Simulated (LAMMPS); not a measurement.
## Run report: Se, single-point calculation

The run: single-point calculation of Se (3 atoms in the cell). Method and program: classical potential CdTeZnSeHgS0.sw (style sw) (LAMMPS 22 Jul 2025 update 4).

The structure derives from an entry of the Crystallography Open Database.

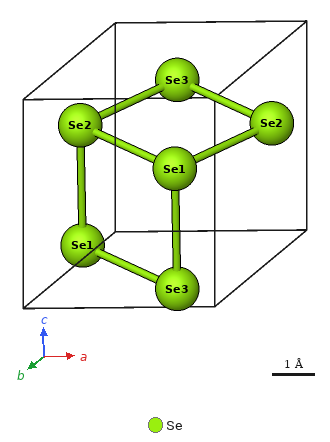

Figure 1. The structure (ball-and-stick view of the cell of the calculation, seen at an oblique angle; atoms are numbered from 1 in the order of the input).

**Input file**
```
units metal
boundary p p p
atom_style atomic
read_data data.lmp
pair_style sw
pair_coeff * * CdTeZnSeHgS0.sw Se
thermo_style custom step pe press pxx pyy pzz pyz pxz pxy vol fmax
thermo_modify format float %.8f
dump 1 all custom 1 dump.lmp id type x y z fx fy fz
dump_modify 1 sort id format float %.8f
run 0
```

**File data.lmp**
```
crystal

3 atoms
1 atom types

0.0 4.57932197 xlo xhi
0.0 3.96580916 ylo yhi
0.0 5.60850105 zlo zhi
-2.28966094 -0.00000005 -0.00000000 xy xz yz

Masses

1 78.9710

Atoms

1 1 -0.86446196 3.87813134 1.63511109
2 1 3.71485999 1.23425856 3.50461142
3 1 1.42519902 2.55619493 5.37411175
```

Hardware: 1 thread of Arm Neoverse N1, 98 GiB of memory available, shared host.

Run as:
```bash
lmp -in in.lmp -log none -nocite
```

**What the program printed**
```
using 1 OpenMP thread(s) per MPI task
Reading data file ...
  triclinic box = (0 0 0) to (4.579322 3.9658092 5.6085011) with tilt (-2.2896609 -5e-08 -0)
WARNING: Triclinic box skew is large. LAMMPS will run inefficiently. (src/src/domain.cpp:221)
  1 by 1 by 1 MPI processor grid
  reading atoms ...
  3 atoms
  read_data CPU = 0.001 seconds
WARNING: No fixes with time integration, atoms won't move
Neighbor list info ...
  max neighbors/atom: 2000, page size: 100000
  master list distance cutoff = 6.3087989
  ghost atom cutoff = 6.3087989
  binsize = 3.1543995, bins = 3 2 2
  1 neighbor lists, perpetual/occasional/extra = 1 0 0
  (1) pair sw, perpetual
      attributes: full, newton on
      pair build: full/bin/atomonly
      stencil: full/bin/3d
      bin: standard
Setting up Verlet run ...
  Unit style    : metal
  Current step  : 0
  Time step     : 0.001
Per MPI rank memory allocation (min/avg/max) = 3.083 | 3.083 | 3.083 Mbytes
   Step         PotEng         Press           Pxx            Pyy            Pzz            Pyz            Pxz            Pxy           Volume          Fmax
         0  -6.10243496 -70489.21325939 -70489.21375448 -70489.21423272 -70489.21179098 0.00025322 0.00181103 -0.00096585 101.85440045 0.00000021
Loop time of 2.273e-06 on 1 procs for 0 steps with 3 atoms

44.0% CPU use with 1 MPI tasks x 1 OpenMP threads

MPI task timing breakdown:
Section |  min time  |  avg time  |  max time  |%varavg| %total
---------------------------------------------------------------
Pair    | 0          | 0          | 0          |   0.0 |  0.00
Neigh   | 0          | 0          | 0          |   0.0 |  0.00
Comm    | 0          | 0          | 0          |   0.0 |  0.00
Output  | 0          | 0          | 0          |   0.0 |  0.00
Modify  | 0          | 0          | 0          |   0.0 |  0.00
Other   |            | 2.273e-06  |            |       |100.00

Nlocal:              3 ave           3 max           3 min
Histogram: 1 0 0 0 0 0 0 0 0 0
Nghost:            157 ave         157 max         157 min
Histogram: 1 0 0 0 0 0 0 0 0 0
Neighs:              0 ave           0 max           0 min
Histogram: 1 0 0 0 0 0 0 0 0 0
FullNghs:           78 ave          78 max          78 min
Histogram: 1 0 0 0 0 0 0 0 0 0

Total # of neighbors = 78
Ave neighs/atom = 26
Neighbor list builds = 0
Dangerous builds = 0
```

**Summary**

```csv
quantity,value
outcome,converged
space group (tolerance 0.01 Å),Pm-3m (221)
potential energy,−6.1024 eV
pressure,−7.05 GPa
largest force (length of the vector),under 0.001 eV/Å
peak memory,0.029 GiB
```

Time and hardware: the LAMMPS run behind this (3 atoms in its input) took 0.16 s of wall time on one thread of Arm Neoverse N1. The machine was shared, so the time is rough.
